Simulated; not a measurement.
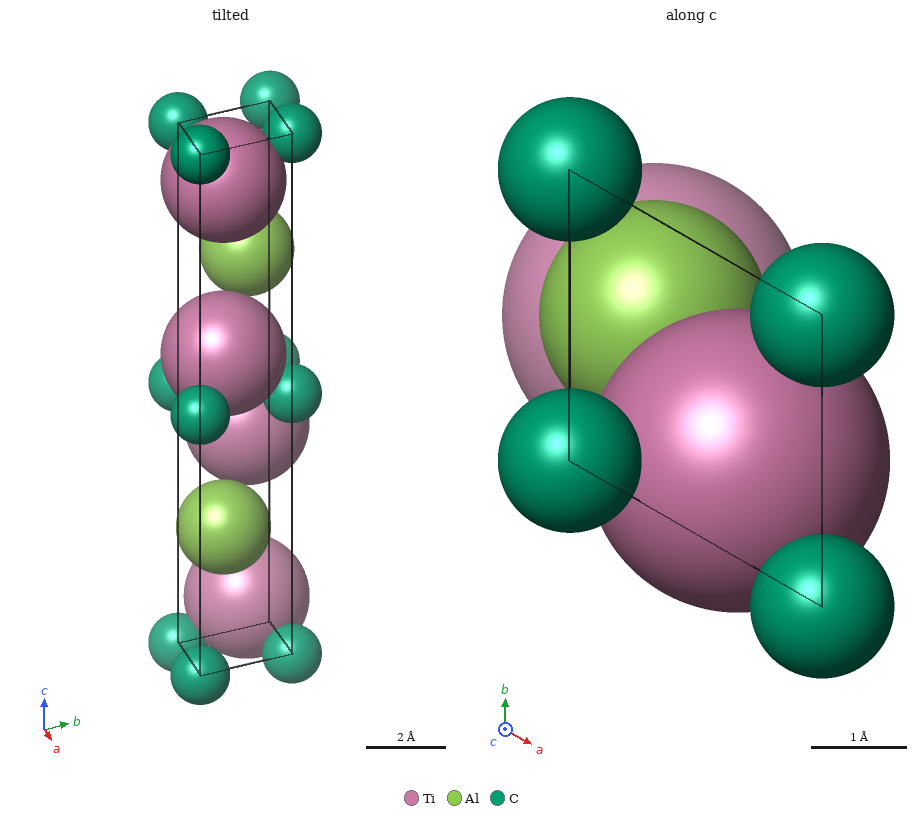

The crystal in a space-filling representation, seen slightly off an axis and along the c axis. The parallelepiped is the conventional unit cell.

Ti2AlC, space group P6_3/mmc (No. 194), a = 3.066 Å, b = 3.066 Å, c = 13.744 Å, α = 90.00°, β = 90.00°, γ = 120.00°. Provenance: a structure listed in the Materials Project. Earlier steps of the study may have refined or changed the cell and positions. It went into a calculation with the program.

This one geometry was computed with an electronic-structure code (DFT, plane waves, PAW) at three levels of theory: PBE, PBEsol and r2SCAN.

Q: Which level gives the highest pressure at this volume, and what does that say about its equilibrium volume?

A: Highest: PBE (0.0 GPa), which points to the largest equilibrium volume. Lowest, with the smallest volume: PBEsol (-4.3 GPa). Levels within 0.5 GPa of each other can't be told apart.

Q: How does the band gap change with the level of theory?

A: All levels give a metal.

Q: Collect the results in a table.

A:
| level | cutoff (eV) | k-mesh of the run's cell | gap (eV) | pressure (GPa) |
| --- | --- | --- | --- | --- |
| PBE | 420 | 12×12×4 | metal | 0.0 |
| PBEsol | 420 | 12×12×4 | metal | -4.3 |
| r2SCAN | 500 | 12×12×4 | metal | -1.4 |

Gaps are taken on the k-mesh or band path of each run.

Wall-clock times with 8 atoms in the input: PBEsol single point, 66 s; PBE single point, 67 s; r2SCAN single point, 96 s. They ran on 2 threads of Arm Neoverse V1. Launch command: `dft run input.yaml --threads 2 --pin off --max-ram 5120MiB --backend cpu --events-out ev --progress --plain --runs-dir out`. This isn't a like-for-like benchmark. The hosts were shared, so the times are rough. The program was a development build.
